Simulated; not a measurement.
System: SrVO$_{3}$, space group Pm-3m (No. 221), 10 atoms in the cell, a database entry, rescaled.

```cif
data_structure
_symmetry_space_group_name_H-M 'P 1'
_symmetry_Int_Tables_number 1
_cell_length_a 7.7505
_cell_length_b 3.8753
_cell_length_c 3.8753
_cell_angle_alpha 90.000
_cell_angle_beta 90.000
_cell_angle_gamma 90.000
_cell_volume 116.39
loop_
_atom_site_label
_atom_site_type_symbol
_atom_site_fract_x
_atom_site_fract_y
_atom_site_fract_z
_atom_site_occupancy
Sr1 Sr 0.00000 0.00000 0.00000 1
Sr2 Sr 0.50000 0.00000 0.00000 1
V1 V 0.25000 0.50000 0.50000 1
V2 V 0.75000 0.50000 0.50000 1
O1 O 0.25000 0.00000 0.50000 1
O2 O 0.75000 0.00000 0.50000 1
O3 O 0.00000 0.50000 0.50000 1
O4 O 0.50000 0.50000 0.50000 1
O5 O 0.25000 0.50000 0.00000 1
O6 O 0.75000 0.50000 0.00000 1
```

Level of theory: DFT with r2SCAN, PAW plane waves, spin-polarised, 3×6×6 k mesh, 500 eV cutoff.

What Bader charges does it give?

The Bader charges are V +2.17 e, Sr +1.63 e and O −1.27 e. Summed over the cell, V gives up most (4.3 e) and O takes most (7.6 e). Sr has the largest basins, 15.2 Å³ on average, and V the smallest, 6.8 Å³.

This magnetic state lies 4 meV an atom above the lowest one found. The cell is at −5 GPa in this functional.

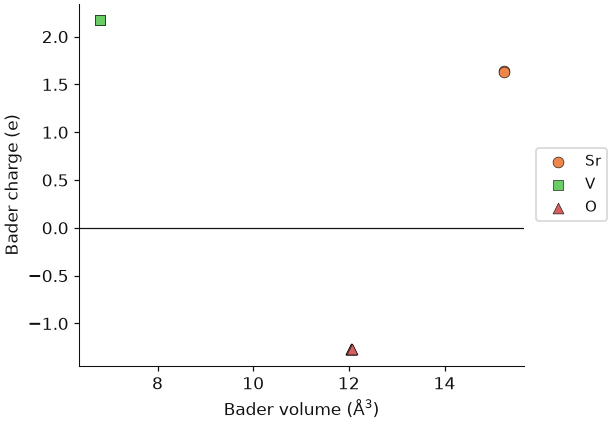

Bader charges of the atoms (positive: electrons lost), against the volumes of their basins.

Cost: the run behind this (10 atoms in its input) took 4.2 min of wall time on 2 threads (processor not recorded). The program was a development build.
